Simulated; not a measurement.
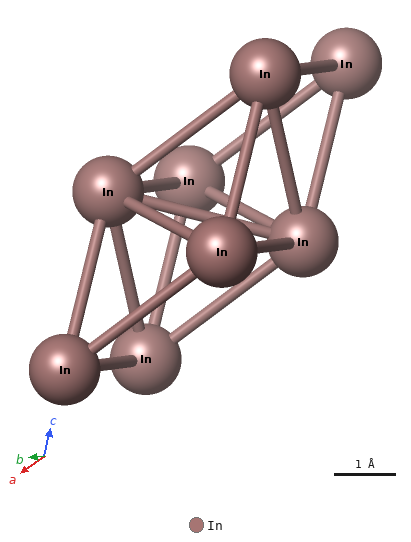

Figure 1. The structure as given in the input (ball-and-stick view of the cell of the calculation, seen at an oblique angle).

Band-structure calculation of In

In (I4/mmm, 1 atom in the cell), computed with DFT, PBE, all-electron LAPW, scalar-relativistic, no spin polarisation.

The structure derives from an entry of the Crystallography Open Database. It belongs to a series of runs on one base structure; here: volume scaled by 0.99.

## Input
```yaml
crystal:
  lattice:
    - [-1.6207113306, 1.6207113306, 2.4656758579]
    - [1.6207113306, -1.6207113306, 2.4656758579]
    - [1.6207113306, 1.6207113306, -2.4656758579]
  atoms:
    - { symbol: In, position: [0.0, 0.0, 0.0] }
kpoints:
  mp_grid: { grid: [12, 12, 14] }
  band_path:
    path:
      - [0.0, 0.0, 0.0]
      - [0.0, 0.0, 0.5]
      - [0.25, 0.25, 0.25]
      - [0.0, 0.5, 0.0]
      - [0.0, 0.0, 0.0]
      - [0.5, 0.5, -0.5]
      - [0.3580138334, 0.6419861666, -0.3580138334]
      - [-0.3580138334, 0.3580138334, 0.3580138334]
      - [0.0, 0.0, 0.0]
    npoints: 5
scf:
  occupations: { method: fermi_dirac, width: 0.05 }
hamiltonian:
  xc: pbe
  pseudopotentials: { kind: all_electron, lapw: { basis_error: 0.001 } }
output:
  forces: true
  stress: true
  eigenvalues: true
```

Launched with:
```bash
dft run input.yaml --threads 1 --pin off --max-ram 3072MiB --backend cpu --events-out ev --progress --plain --runs-dir out
```

## What the program printed
```
Warning: crystal.symmetry: narrowed to the stabiliser of the k-point mesh — unitary ops 16 → 4; excluded 12 operations that carry a point of the 12×12×14 mesh (shift [0, 0, 0]) off the mesh (the run samples exactly the mesh kpoints.mp_grid names, as under crystal.symmetry.detect: false, and its converged state has the mesh's symmetry, not the crystal's; ε∞, the Born charges and the force constants of a linear response (`dielectric:` by the response, `phonons.method: dfpt`) are averaged over those of the crystal's operations that the state keeps within a tolerance, where `mesh_tensors`, `unaveraged_element` or `gamma_mean_max_change_ev_ang2` stands beside them; a row that `dielectric.field_direction` solves alone is averaged likewise, with nothing beside; a Γ-centred mesh of equal divisions is mapped onto itself by every operation and keeps the whole group, as does a half-shifted one under kpoints.further_shifts: images)
LAPW: plane waves up to 6.878 Å⁻¹, error target 1.0e-3 eV per atom; small_component_spin mean_spin; In in spheres of 1.621 Å, 21 of its electrons in bands, Dirac shells [] (how accurate: hamiltonian.pseudopotentials.lapw.basis_error, Limitations)
Engine: dft, aarch64-unknown-linux-gnu
Pseudopotentials: kind: all_electron
Pseudopotential: In, LAPW, valence charge 21, lapw/all_electron/scalar/gaussian/In, Koelling and Harmon's equation, gaussian nucleus
Functional definition: PBE
  parameter kappa = 0.804
  parameter beta = 0.06672455060314922
  exchange = pbe_x(kappa = kappa, mu = beta*pi^2/3)
  correlation = pbe_c(beta = beta)
Crystal: 1 atoms, lattice volume = 25.906 Å³
Basis set: ecut = 180.24874047870978 eV, 145 PW (Γ), exchange–correlation at level 2
Bands: 15, of which v1, the nominal top of the filled ones, is band 11 counted from 1 (10 counted from 0)
Symmetry: 4 space group operations
k-points: 554 of 2016
Non-local potential: In, projectors of the file, none
Initial density: superposition of atomic densities (chi_scale 0.1, normalization cell)
Initial wavefunctions: plane waves of lowest kinetic energy (no species holds an atomic orbital)
Functional: x = pbe(κ = 0.804, μ = 0.2195149727645171), c = pbe(β = 0.06672455060314922)
iter 1 solved again at ethr=3.44e-5 eV; its pass at ethr=1.00e-1 eV (dr2=7.23e-3 eV) is discarded
SCF iter   1: F=—  HF=-160045.989802 eV  |F-HF|=—  |Δ(HF+E_count)|=         —  Δρ=6.29e-3  dr2=7.29e-3  ethr=3.44e-5  ⟨swp⟩=3.5  Hψ=60110  notcnv=0
preconditioner: auto → Kerker (q_TF=auto, 2.634 Å⁻¹)  [metal: Δε(μ)=0.017 eV  Ē_g=19.438 eV  σ=0.050 eV  W_gap=0.09  n_scr=10 (ndim 8)  ℏωp=26.3 eV  f_vac=0.000  D(μ)=0.50/eV (n_scr^D=0)]
SCF iter   2: F=—  HF=-160045.963141 eV  |F-HF|=—  |Δ(HF+E_count)|=   2.67e-2  Δρ=3.55e-3  dr2=2.81e-3  ethr=3.44e-5  ⟨swp⟩=2.0  Hψ=24275  notcnv=0
SCF iter   3: F=—  HF=-160045.961473 eV  |F-HF|=—  |Δ(HF+E_count)|=   1.67e-3  Δρ=2.39e-3  dr2=1.44e-3  ethr=1.34e-5  ⟨swp⟩=2.0  Hψ=23608  notcnv=0
SCF iter   4: F=—  HF=-160045.961368 eV  |F-HF|=—  |Δ(HF+E_count)|=   1.05e-4  Δρ=1.01e-3  dr2=3.20e-4  ethr=6.88e-6  ⟨swp⟩=2.0  Hψ=23618  notcnv=0
iter 5 solved again at ethr=8.46e-8 eV; its pass at ethr=1.53e-6 eV (dr2=1.78e-5 eV) is discarded
SCF iter   5: F=—  HF=-160045.961488 eV  |F-HF|=—  |Δ(HF+E_count)|=   1.20e-4  Δρ=2.27e-4  dr2=1.78e-5  ethr=8.46e-8  ⟨swp⟩=2.0  Hψ=40010  notcnv=0
SCF iter   6: F=—  HF=-160045.961491 eV  |F-HF|=—  |Δ(HF+E_count)|=   3.20e-6  Δρ=5.35e-5  dr2=6.79e-7  ethr=8.46e-8  ⟨swp⟩=2.0  Hψ=23606  notcnv=0
SCF iter   7: F=-160045.961491 eV  HF=-160045.961491 eV  |F-HF|=8.99e-9  |Δ(HF+E_count)|=   1.11e-7  Δρ=1.39e-5  dr2=6.44e-8  ethr=3.24e-9  ⟨swp⟩=2.0  Hψ=23614  notcnv=0
SCF 1 converged in 7 iterations: F = -160045.961491 eV  dr2 = 6.44e-8
```

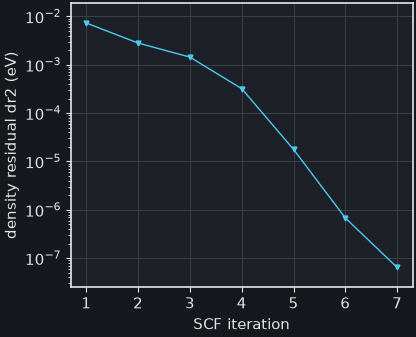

Figure 2. Convergence of the self-consistent field: density residual dr2 against the SCF iteration. The residual falls at every step.

```
NSCF: frozen V_eff on 41 k-points
SCF converged after 7 iterations
Free energy (F): -160045.961491 eV
Harris-Foulkes:  -160045.961491 eV  (|F-HF|=8.99e-9)
Internal energy: -160045.957435 eV  (E = F + TS)
E sigma→0 (E₀):  -160045.959463 eV
Entropy (-TS):   -0.004056 eV (-4.056 meV/atom)
Fermi energy:    13.706872 eV
--- Per-component energies (eV) ---
  E_band       = -543.480115
  E_kinetic    = 167988.190142
  E_xc         = -4353.053806
  E_electrostatic = -323681.093772  (all electrons and nuclei)
  E_smearing   = -0.004056  (= −TS)
  E_closure    = 0.000000  (closes the sum)
  E_atoms      = -160043.426162  (free atoms, spherical and without spin; not in F)
  Σ components = -160045.961491   (vs F -160045.961491, Δ=0.00e0)
  Basis errors (estimates in eV, not in F): energy 2.1e-4 per atom: plane waves 2.1e-4 (1.1e-4 summed), levels above the bands 3.4e-117, relativity 4.8e-8, radial functions 2.3e-6, core shells 1.2e-9; eigenvalues (radial functions only) 1.4e-5; not estimated: angular momenta, meshes, grids; target (lapw.basis_error) 1.0e-3; muffin-tin radii In 1.621 Å
--- Forces (eV/Å), atoms counted from 1 ---
  atom   1  In    -0.00000000     0.00000000     0.00000000
  max |Σ_I F_I| component: 1.85e-32 eV/Å
--- Stress (GPa, compression-positive) ---
        2.413958      -0.251319       0.193057
       -0.251319       2.413958       0.193057
        0.193057       0.193057       2.714077
  P = ⅓ Tr σ = 2.5140 GPa (25.140 kbar)
--- Band table (eV; the first three rows and the last of 554) ---
  k-point 0: bands = ["-101.7484", "-60.2297", "-60.2228", "-60.2218", "-1.0061", "-0.8978", "-0.8969", "-0.8133", "-0.7087", "4.1017", "24.3435", "24.3442", "24.5222", "25.2968", "27.7400"]
  k-point 1: bands = ["-101.7484", "-60.2299", "-60.2232", "-60.2220", "-0.9837", "-0.9092", "-0.8843", "-0.8077", "-0.7180", "4.2591", "23.3852", "23.5713", "23.7773", "24.6307", "28.8112"]
  k-point 2: bands = ["-101.7483", "-60.2302", "-60.2243", "-60.2227", "-0.9433", "-0.9198", "-0.8459", "-0.8049", "-0.7341", "4.7345", "21.7870", "22.0092", "22.6179", "23.5900", "26.8867"]
  k-point 553: bands = ["-101.7479", "-60.2364", "-60.2252", "-60.2242", "-1.1862", "-1.0614", "-0.6032", "-0.5701", "-0.5692", "10.8033", "11.0090", "18.4699", "18.4705", "21.9360", "21.9657"]
```

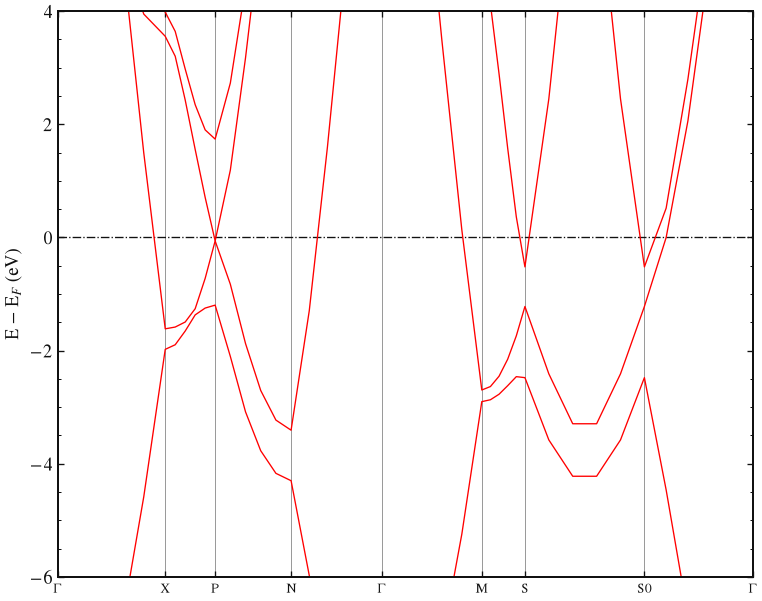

Figure 3. Band structure along Γ–X–P–N–Γ–M–S–S0–Γ, with energies from the Fermi level. Bands cross the Fermi level: a metal at this level of theory.

## Summary

- outcome: converged
- space group (tolerance 0.01 Å): I4/mmm (139)
- electrons in bands: 21
- free energy: −160045.9615 eV
- Fermi energy: 13.707 eV
- pressure: 2.51 GPa
- electronic character: metal
- largest force (length of the vector): under 0.001 eV/Å
- hardware: 1 thread of Arm Neoverse V2, 24 GiB of memory available, shared host
- wall time: 38 s
- peak memory: 0.55 GiB

## Remarks

The program warns: the k-point mesh lowers the symmetry that the run can use.
